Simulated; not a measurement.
System: SrAl$_{2}$Ge$_{2}$.

Space group P-3m1. The cell comes from a database of computed structures, not from a measurement.

Input file:

```
crystal:
  lattice:
    - [4.227963519, 0.0, 0.0]
    - [-2.1139817595, 3.6615238137, 0.0]
    - [0.0, 0.0, 7.47074498]
  atoms:
    - { symbol: Sr, position: [0.0, 0.0, 0.0] }
    - { symbol: Al, position: [0.66666667, 0.33333333, 0.37611933] }
    - { symbol: Al, position: [0.33333333, 0.66666667, 0.62388067] }
    - { symbol: Ge, position: [0.66666667, 0.33333333, 0.7259518] }
    - { symbol: Ge, position: [0.33333333, 0.66666667, 0.2740482] }
basis:
  ecutwfc: 500
  fft_grid_basis: typed
kpoints:
  mp_grid: { grid: [9, 9, 6] }
hamiltonian:
  xc: r2scan
  pseudopotentials: { kind: paw }
scf:
  occupations: { method: gaussian, width: 0.05 }
output:
  forces: true
  stress: true
  eigenvalues: true
  bader: true
  write_density: true
  volumetric_format: npy
  elf: true
```

Run with:

```sh
dft run input.yaml --threads 2 --pin off --max-ram 4096MiB --backend cpu --events-out ev --progress --plain --runs-dir out
```

The picture shows the conventional cell (a = 4.23 Å, b = 4.23 Å, c = 7.47 Å, α = 90.00°, β = 90.00°, γ = 120.00°).

The calculation used an electronic-structure code, DFT r2SCAN, scalar-relativistic, plane waves, PAW.

Predict the deformation density (crystal less neutral atoms): where will charge gather?

Answer. Al–Ge (2.56 Å): Δρ is +0.1 e/Å³ at the midpoint, where it peaks: bond charge of a polar bond.
- Ge–Sr (3.19 Å): Δρ is +0.013 e/Å³ at the midpoint.
- Over the whole cell, outside the masked cores, the largest gain, 0.1 e/Å³, lies 1.2 Å from a germanium nucleus and 1.3 Å from an aluminium one, and the largest loss lies at the edge of the masked core of Al.
- In all about 0.26 e an atom is rearranged against the free atoms.
- Bader charges: Sr +1.39, Al +1.75 and Ge −2.45 e. Among metals such charges hang on how the charge between the atoms is shared out.

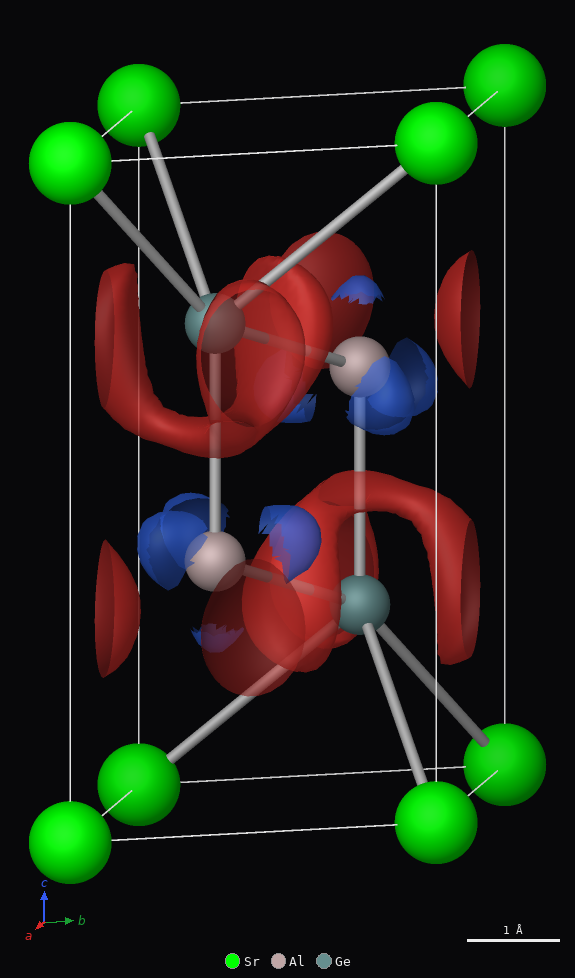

Computed deformation density: red surfaces at +0.05 and blue ones at −0.05 e/Å³, in the conventional cell seen slightly off an axis (the regions close to the nuclei are left out).

Cores are masked to 1.0 Å (Sr), 0.8 Å (Al) and 0.8 Å (Ge).

In a PAW calculation such maps are meaningful between the atoms, not at the nuclei.

The run took 69 s on 2 threads of Arm Neoverse N1 (shared host), peak memory 0.72 GiB.
